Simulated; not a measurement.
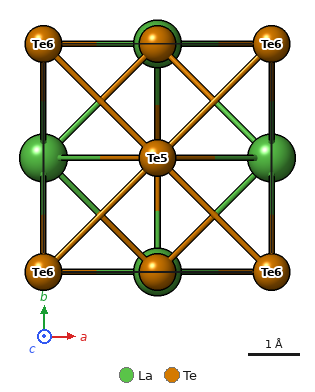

A crystal of LaTe₂ (set up in P4/nmm), before the relaxation. Style: ball-and-stick. Shown: the cell of the calculation, along the c axis.

The run lets cell and atoms move.

All numbers below come from Kohn-Sham DFT of a periodic cell, LDA, built-in PAW.

Input
```yaml
crystal:
  lattice:
    - [4.556, 0.0, 0.0]
    - [0.0, 4.556, 0.0]
    - [0.0, 0.0, 9.176]
  atoms:
    - { symbol: La, position: [0.0, 0.5, 0.725] }
    - { symbol: La, position: [0.5, 0.0, 0.275] }
    - { symbol: Te, position: [0.0, 0.5, 0.362] }
    - { symbol: Te, position: [0.5, 0.0, 0.638] }
    - { symbol: Te, position: [0.5, 0.5, 0.0] }
    - { symbol: Te, position: [0.0, 0.0, 0.0] }
hamiltonian:
  xc: lda
  pseudopotentials: { kind: paw }
kpoints:
  mp_grid: { grid: [6, 6, 3] }
scf:
  occupations: { method: fermi_dirac, width: 0.05 }
output:
  forces: true
  stress: true
relax:
  f_tol: 0.01
  max_steps: 40
  cell: { stress_tol: 0.05 }
```

Command:
```bash
dft run input.yaml --threads 2 --pin off --max-ram 5632MiB --backend cpu --events-out ev --progress --plain --runs-dir out
```

Predict the outcome.

Answer. The energy falls by 19.4 meV per atom in 3 accepted moves (4 points after the start). The largest force component goes from 0.12 to 0.0031 eV/Å. Pressure: −3.23 GPa at the start and −0.02 GPa at the end. The SCF was repeated once at an unchanged geometry on a basis and grid sized afresh for the cell, which shifted the energy by 0.3 meV per atom at most. The largest moves relative to the cell, 0.026 Å, are those of Te3 and Te4. Te4 goes along −c. Largest moves by element: Te 0.026 Å, La 0.012 Å. The volume changes by −5.5 %, with a = b 4.556 → 4.464 Å (−2.0 %), c 9.176 → 9.029 Å (−1.6 %). Some distances before and after: La1–Te5 3.400 → 3.330 Å, La1–Te3 3.331 → 3.264 Å, Te5–Te6 3.222 → 3.157 Å, La1–Te4 3.319 → 3.262 Å. The space group stays P4/nmm (No. 129).

After the run, drawn alike:

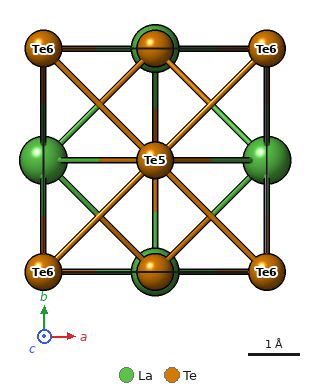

The LDA cell relaxation behind this (6 atoms in its input) needed 8.4 s of wall time on 2 threads of AMD EPYC 9R05 (Zen 5), with a peak memory of 0.62 GiB. The host was shared, and the program was a development build.
